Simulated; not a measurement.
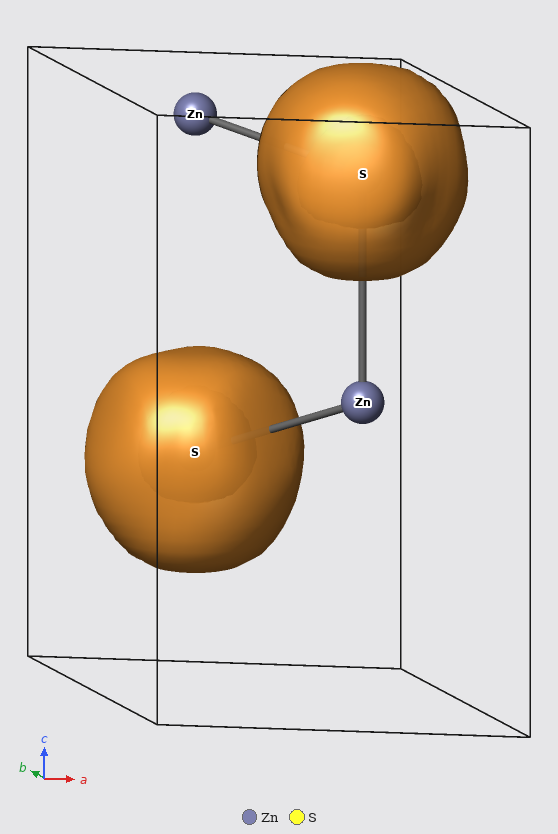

Figure. ZnS. Isosurface of the ELF at 0.75 (orange), seen slightly off an axis. Core shells and regions of very low density are left out. Sticks mark near contacts.

Space group P3m1; changed on purpose from its base cell (atom 1 (Zn) moved by (+0.000, -0.450) A along x and z); not relaxed (largest force 1.2 eV/Å).

Method: DFT PBE, scalar-relativistic, plane waves, PAW.

Question: Describe the localisation domains.

Answer: The ELF exceeds this value in two regions wrapped around S (the valence shell of each), counted in one cell of 4 atoms. Regions shared between cells count once. Along the contacts the grid gives the following. Zn–S (2.25 Å): the ELF peaks at about 0.90 in the valence shell of S, 0.8 Å from its nucleus, and is about 0.60 at the midpoint. Zn–S (2.36 Å): the ELF peaks at about 0.90 in the valence shell of S, 0.8 Å from its nucleus, and is about 0.55 at the midpoint.

Question: Does the calculation give a band gap?

Answer: It is gapped, with a Kohn–Sham gap of 1.6 eV on the k-point mesh, an upper bound to the gap of this method.

The PBE single point behind this (4 atoms in its input) took 13 s of wall time on 2 threads of AMD EPYC (Zen 3), with a peak memory of 0.41 GiB. Command: `dft run input.yaml --threads 2 --pin off --max-ram 5120MiB --backend cpu --events-out ev --progress --plain --runs-dir out`. The host was shared, so the time is rough. The program was a development build.
